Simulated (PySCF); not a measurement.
Run report: NaCl, charges calculation

System: NaCl (Fm-3m, 2 atoms in the cell).
Method: Kohn-Sham DFT of a periodic cell in Gaussian orbitals, r2SCANh, pob-tzvp-rev2 (all-electron), no spin polarisation (PySCF 2.14.0).

The structure derives from a Materials Project entry.

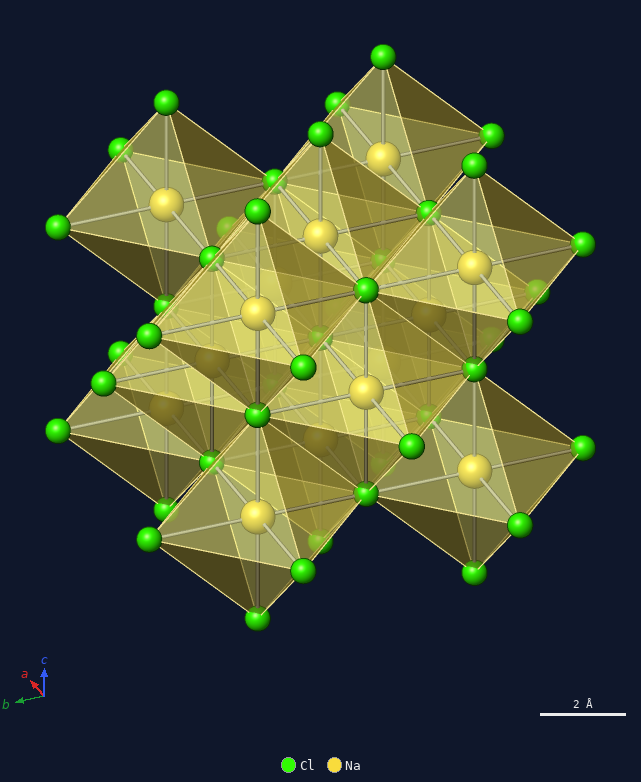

Fig. 1: The structure (polyhedral view of the cell 4 times as large as that of the calculation, set on its symmetry axes, seen at an oblique angle; polyhedra are completed across the faces of the cell).

Input:
```python
import json
import numpy as np
from pyscf.pbc import gto, scf, dft, df
from pyscf.pbc.tools import pyscf_ase
from ase.io import read

atoms = read('NaCl.xyz')
cell = pyscf_ase.cell_from_ase(atoms)
cell.basis = 'pob-tzvp-rev2'
cell.exp_to_discard = 0.1
cell.precision = 1e-08
cell.max_memory = 5040  # MB
cell.verbose = 4
cell.build()

res = {}
kpts = cell.make_kpts([2, 2, 2])
mf = dft.KRKS(cell, kpts, xc='HYB_MGGA_XC_R2SCANH', exxdiv='ewald')
mf = mf.density_fit()
mf.with_df._cderi = 'cderi.h5'  # three-centre integrals saved by an earlier run on this cell, basis and mesh
mf.conv_tol = 1e-07
mf.max_cycle = 60

mf.kernel()
res.update(converged=bool(mf.converged), e_tot=mf.e_tot, nelec=cell.nelectron, nao=cell.nao, mesh=list(map(int, cell.mesh)), a=cell.lattice_vectors().tolist(), coords=cell.atom_coords().tolist(),
           mo_energy=[np.real(x).tolist() for x in mf.mo_energy], mo_occ=[np.real(x).tolist() for x in mf.mo_occ])
res.update(kpts=cell.get_scaled_kpts(kpts).tolist())
res['parts'] = {k: float(np.real(v)) for k, v in mf.scf_summary.items() if np.isscalar(v)}
json.dump(res, open('results.json', 'w'))
if not mf.converged:
    raise SystemExit('SCF not converged')

print('levels (eV)')
for i, kp in enumerate(res['kpts'][:40]):
    print('k %7.4f %7.4f %7.4f  ' % tuple(kp), ' '.join('%.3f' % (x * 27.211386) for x in res['mo_energy'][i][:19]))

# Mulliken populations
dm, s = np.asarray(mf.make_rdm1()), np.asarray(mf.get_ovlp())
sites = cell.aoslice_by_atom()[:, 2:]
tot = np.einsum('kij,kji->i', dm, s).real / len(kpts)
res['mulliken'] = [cell.atom_charge(i) - tot[a0:a1].sum() for i, (a0, a1) in enumerate(sites)]
print('Mulliken charges', np.round(res['mulliken'], 5))
res['meta_lowdin'] = mf.mulliken_meta()[1].tolist()
res['done'] = True
json.dump(res, open('results.json', 'w'))
```

File NaCl.xyz:
```
2
Lattice="0.0000000000 2.7940632177 2.7940632177 2.7940632177 0.0000000000 2.7940632177 2.7940632177 2.7940632177 0.0000000000" Properties=species:S:1:pos:R:3 pbc="T T T"
Cl     2.7940632177      2.7940632177      2.7940632177
Na     0.0000000000      0.0000000000      0.0000000000
```

Command:
```bash
OMP_NUM_THREADS=4 python -u run.py > log
```

Log:
```
Discarded 0 diffused primitive functions, 0 contracted functions

PySCF version 2.14.0

[INPUT] verbose = 4
[INPUT] num. atoms = 2
[INPUT] num. electrons = 28
[INPUT] charge = 0
[INPUT] spin (= nelec alpha-beta = 2S) = 0
[INPUT] symmetry False subgroup None
[INPUT] Mole.unit = angstrom
[INPUT] Symbol           X                Y                Z      unit          X                Y                Z       unit  Magmom
[INPUT]  1 Cl     2.794063217700   2.794063217700   2.794063217700 AA    5.280014256174   5.280014256174   5.280014256174 Bohr   0.0
[INPUT]  2 Na     0.000000000000   0.000000000000   0.000000000000 AA    0.000000000000   0.000000000000   0.000000000000 Bohr   0.0

nuclear repulsion = -108.30243245295
number of shells = 19
number of NR pGTOs = 83
number of NR cGTOs = 41
basis = pob-tzvp-rev2
ecp = {}
lattice vectors  a1 [0.000000000, 5.280014256, 5.280014256]
                 a2 [5.280014256, 0.000000000, 5.280014256]
                 a3 [5.280014256, 5.280014256, 0.000000000]
dimension = 3
low_dim_ft_type = None
Cell volume = 294.398
exp_to_discard = 0.1
rcut = 21.908731715823176 (nimgs = [4 4 4])
precision = 1e-08
pseudo = None
ke_cutoff = 3836754.415207448
    = [6587 6587 6587] mesh (285800504003 PWs)

******** <class 'pyscf.pbc.dft.krks.KRKS'> ********
method = KRKS
initial guess = minao
damping factor = 0
level_shift factor = 0
DIIS = <class 'pyscf.scf.diis.CDIIS'>
diis_start_cycle = 1
diis_space = 8
diis_damp = 0
SCF conv_tol = 1e-07
SCF conv_tol_grad = None
SCF max_cycles = 60
direct_scf = True
direct_scf_tol = 1e-13

******** PBC SCF flags ********
N kpts = 8
Exchange divergence treatment (exxdiv) = ewald
    madelung (= occupied orbital energy shift) = 0.21708568631006242
    Total energy shift due to Ewald probe charge = -1/2 * Nelec*madelung = -3.03919960834
DF object = <pyscf.pbc.df.df.GDF object>
XC functionals = HYB_MGGA_XC_R2SCANH
small_rho_cutoff = 0
radial grids:
    Treutler-Ahlrichs [JCP 102, 346 (1995); DOI:10.1063/1.469408] (M4) radial grids

becke partition: Becke, JCP 88, 2547 (1988); DOI:10.1063/1.454033
pruning grids: <function nwchem_prune>
grids dens level: 3
symmetrized grids: False
atomic radii adjust function: <function treutler_atomic_radii_adjust>
Set gradient conv threshold to 0.000316228

******** <class 'pyscf.pbc.df.rsdf_builder._RSNucBuilder'> ********
mesh = [15 15 15] (3375 PWs)
ke_cutoff = 17.34705019422761
omega = 0.523621589495704
exclude_d_aux = False
exclude_dd_block = True
j2c_eig_always = False
has_long_range = True
tot grids = 37022
cell vol = 294.398289  sum(weights) = 294.579755
nelec by numeric integration = 28.000226250243532
init E= -625.407128139017
  HOMO = 0.0111225657885  LUMO = 0.271284376192  gap/eV = 7.07936
nelec by numeric integration = 28.00009148242932
cycle= 1 E= -622.566415632584  delta_E= 2.84  |g|=  1.3  |ddm|= 19.2
  HOMO = 0.0333914971434  LUMO = 0.288239398746  gap/eV = 6.93476
nelec by numeric integration = 28.000103666793336
cycle= 2 E= -622.575437695422  delta_E= -0.00902  |g|= 0.673  |ddm|= 0.762
  HOMO = 0.0246989192481  LUMO = 0.289331901682  gap/eV = 7.20103
nelec by numeric integration = 28.000099267693777
cycle= 3 E= -622.581248516654  delta_E= -0.00581  |g|= 0.108  |ddm|= 0.359
  HOMO = 0.0261303609922  LUMO = 0.289362016078  gap/eV = 7.16290
nelec by numeric integration = 28.00010011620263
cycle= 4 E= -622.581384522718  delta_E= -0.000136  |g|= 0.00696  |ddm|= 0.0522
  HOMO = 0.0255392425403  LUMO = 0.289236480389  gap/eV = 7.17557
nelec by numeric integration = 28.000099775800045
cycle= 5 E= -622.581385636796  delta_E= -1.11e-06  |g|= 0.00218  |ddm|= 0.00945
  HOMO = 0.0256727958679  LUMO = 0.289282044949  gap/eV = 7.17317
nelec by numeric integration = 28.000099851286812
cycle= 6 E= -622.581385750702  delta_E= -1.14e-07  |g|= 2.57e-05  |ddm|= 0.00229
  HOMO = 0.0256747249737  LUMO = 0.28928327664  gap/eV = 7.17315
nelec by numeric integration = 28.000099851651186
cycle= 7 E= -622.581385750719  delta_E= -1.71e-11  |g|= 1.18e-06  |ddm|= 2.82e-05
  HOMO = 0.0256748417664  LUMO = 0.289283340912  gap/eV = 7.17315
```

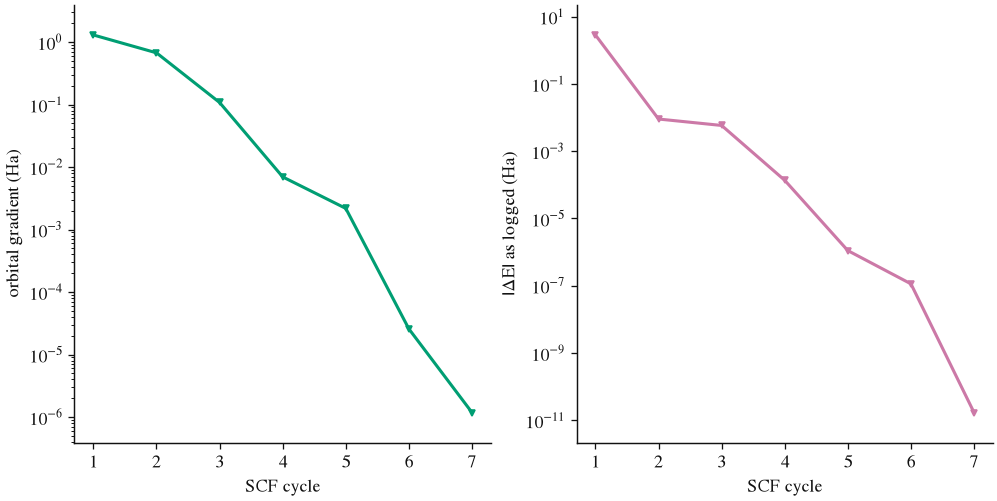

Fig. 2: Convergence of the self-consistent field: orbital gradient and size of the energy change against the SCF cycle. The residual falls at every step.

```
nelec by numeric integration = 28.000099851680837
Extra cycle  E= -622.581385750719  delta_E= 3.41e-13  |g|= 7.76e-07  |ddm|= 2.45e-06
converged SCF energy = -622.581385750719
levels (eV)
k  0.0000  0.0000  0.0000   -2753.344 -1037.288 -248.488 -186.216 -186.216 -186.216 -51.546 -21.677 -21.677 -21.677 -12.810 0.699 0.699 0.699 7.872 14.681 14.681 14.681 17.362
k -0.0000 -0.0000  0.5000   -2753.344 -1037.288 -248.488 -186.216 -186.216 -186.216 -51.545 -21.708 -21.679 -21.679 -12.421 -1.353 0.404 0.404 9.876 14.134 14.134 14.192 21.064
k  0.0000  0.5000 -0.0000   -2753.344 -1037.288 -248.488 -186.216 -186.216 -186.216 -51.545 -21.708 -21.679 -21.679 -12.421 -1.353 0.404 0.404 9.876 14.134 14.134 14.192 21.064
k  0.0000  0.5000  0.5000   -2753.343 -1037.288 -248.487 -186.217 -186.216 -186.216 -51.545 -21.697 -21.685 -21.685 -12.362 -1.117 0.035 0.035 10.362 12.189 14.309 17.946 17.946
k  0.5000  0.0000  0.0000   -2753.344 -1037.288 -248.488 -186.216 -186.216 -186.216 -51.545 -21.708 -21.679 -21.679 -12.421 -1.353 0.404 0.404 9.876 14.134 14.134 14.192 21.064
k  0.5000  0.0000  0.5000   -2753.343 -1037.288 -248.487 -186.217 -186.216 -186.216 -51.545 -21.697 -21.685 -21.685 -12.362 -1.117 0.035 0.035 10.362 12.189 14.309 17.946 17.946
k  0.5000  0.5000  0.0000   -2753.343 -1037.288 -248.487 -186.217 -186.216 -186.216 -51.545 -21.697 -21.685 -21.685 -12.362 -1.117 0.035 0.035 10.362 12.189 14.309 17.946 17.946
k  0.5000  0.5000  0.5000   -2753.344 -1037.288 -248.488 -186.216 -186.216 -186.216 -51.545 -21.708 -21.679 -21.679 -12.421 -1.353 0.404 0.404 9.876 14.134 14.134 14.192 21.065
Mulliken charges [-0.71759  0.71759]
 ** Mulliken pop on meta-lowdin orthogonal AOs **
 ** Mulliken pop  **
pop of  0 Cl 1s           1.99999
pop of  0 Cl 2s           1.99982
pop of  0 Cl 3s           1.93732
pop of  0 Cl 4s           0.00220
pop of  0 Cl 5s           0.00012
pop of  0 Cl 2px          1.99994
pop of  0 Cl 2py          1.99994
pop of  0 Cl 2pz          1.99994
pop of  0 Cl 3px          1.91546
pop of  0 Cl 3py          1.91546
pop of  0 Cl 3pz          1.91546
pop of  0 Cl 4px          0.00172
pop of  0 Cl 4py          0.00172
pop of  0 Cl 4pz          0.00172
pop of  0 Cl 5px          0.00072
pop of  0 Cl 5py          0.00072
pop of  0 Cl 5pz          0.00072
pop of  0 Cl 3dxy         0.00002
pop of  0 Cl 3dyz         0.00002
pop of  0 Cl 3dz^2        0.00009
pop of  0 Cl 3dxz         0.00002
pop of  0 Cl 3dx2-y2      0.00009
pop of  1 Na 1s           1.99998
pop of  1 Na 2s           1.99964
pop of  1 Na 3s           0.28851
pop of  1 Na 4s           0.00153
pop of  1 Na 5s           0.00022
pop of  1 Na 2px          1.99981
pop of  1 Na 2py          1.99981
pop of  1 Na 2pz          1.99981
pop of  1 Na 3px          0.00405
pop of  1 Na 3py          0.00405
pop of  1 Na 3pz          0.00405
pop of  1 Na 4px          0.00101
pop of  1 Na 4py          0.00101
pop of  1 Na 4pz          0.00101
pop of  1 Na 3dxy         0.00051
pop of  1 Na 3dyz         0.00051
pop of  1 Na 3dz^2        0.00038
pop of  1 Na 3dxz         0.00051
pop of  1 Na 3dx2-y2      0.00038
 ** Mulliken atomic charges  **
charge of    0Cl =     -0.69323
charge of    1Na =      0.69323
```

Results in brief:

- outcome: converged
- space group (tolerance 0.01 Å): Fm-3m (225)
- electrons in bands: 28
- free energy: −16941.3026 eV
- total energy: −16941.3026 eV
- Fermi energy of the self-consistent step: 0.699 eV
- gap on the k-point mesh: 7.17 eV
- hardware: 4 threads of Arm Neoverse V1, 24 GiB of memory available, shared host
- wall time: 17 s (CPU time 51 s)
- peak memory: 1 GiB

Remarks:

Points of doubt noted for this run: coarse mesh. The k-point mesh may be coarse for a cell of this size, so the results may not be converged.
